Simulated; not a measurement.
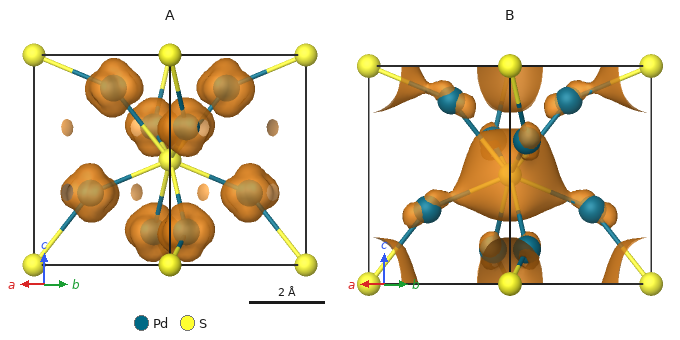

Pd₄S: densities of the states in two energy windows, as isosurfaces (each at a level of its own) in the conventional cell.

Space group P-42_1c. The cell comes from a database of computed structures, not from a measurement.

Theory: DFT r2SCAN, scalar-relativistic, plane waves, PAW.

The plotted fields are those of the smooth pseudo-waves, so they aren't physical inside the PAW spheres.

The windows, about the Fermi level, are −7.9 to −5.9 eV and −0.25 to +0.25 eV. Which panel shows which?

Answer. Panel A: −0.25 to +0.25 eV, the states at the Fermi level, mainly Pd 4d (80 %) and S 3p (20 %).
Panel B: −7.9 to −5.9 eV, a separate group of bands, mainly S 3p (65 %) and Pd 4d (35 %).
The characters are Löwdin shares on a minimal set of atomic orbitals.

Run time: 100 s on 2 threads of Arm Neoverse V1, with other jobs on the host, peak memory 1.1 GiB.
